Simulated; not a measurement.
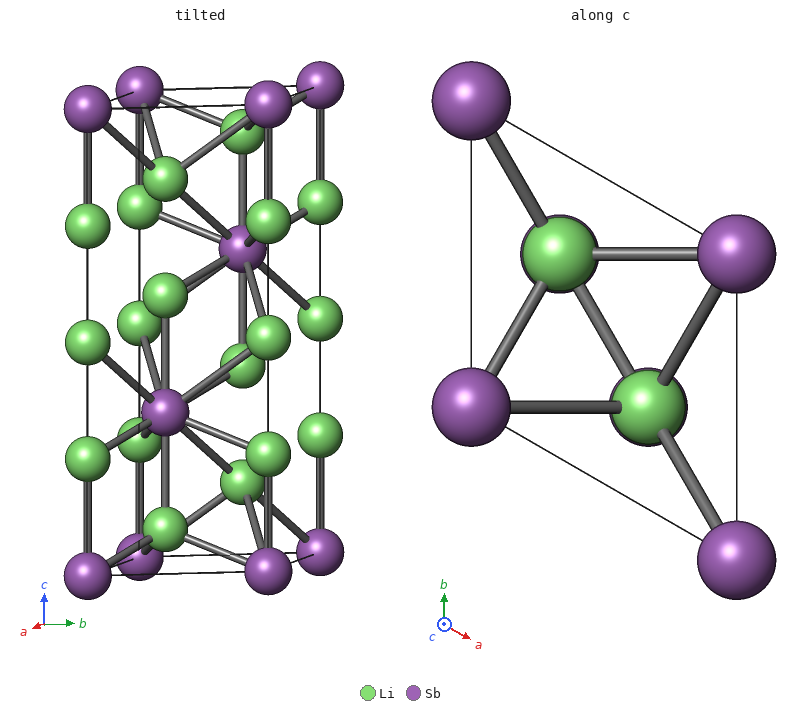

An orthographic ball-and-stick view of the structure, slightly off an axis and along the c axis. One conventional unit cell is framed, with atoms on its boundary repeated.

Li$_{3}$Sb, space group R-3m (No. 166), a = 4.49 Å, b = 4.49 Å, c = 11.34 Å, α = 90.00°, β = 90.00°, γ = 120.00°.

Method used: unnamed code, DFT r2SCAN, scalar-relativistic, plane waves, PAW. It ran with a basis cut at 500 eV, k-points about 0.21 Å⁻¹ apart, Gaussian smearing of 0.02 eV, no spin polarisation.

### Predict the gap.

A semiconductor at this level, with a gap of 1.06 eV on the k-mesh (the true edges may lie between mesh points, so the gap can be somewhat smaller).

Its origin is a structure based on an entry of the Crystallography Open Database. It was relaxed with DFT r2SCAN, scalar-relativistic, plane waves, PAW under a constraint or pressure on the cell, so some stress remains.

The r2SCAN cell relaxation behind this (4 atoms in its input) needed 65 s of wall time on one thread of Arm Neoverse V1, with a peak memory of 0.6 GiB. The host was shared, and the program was a development build.
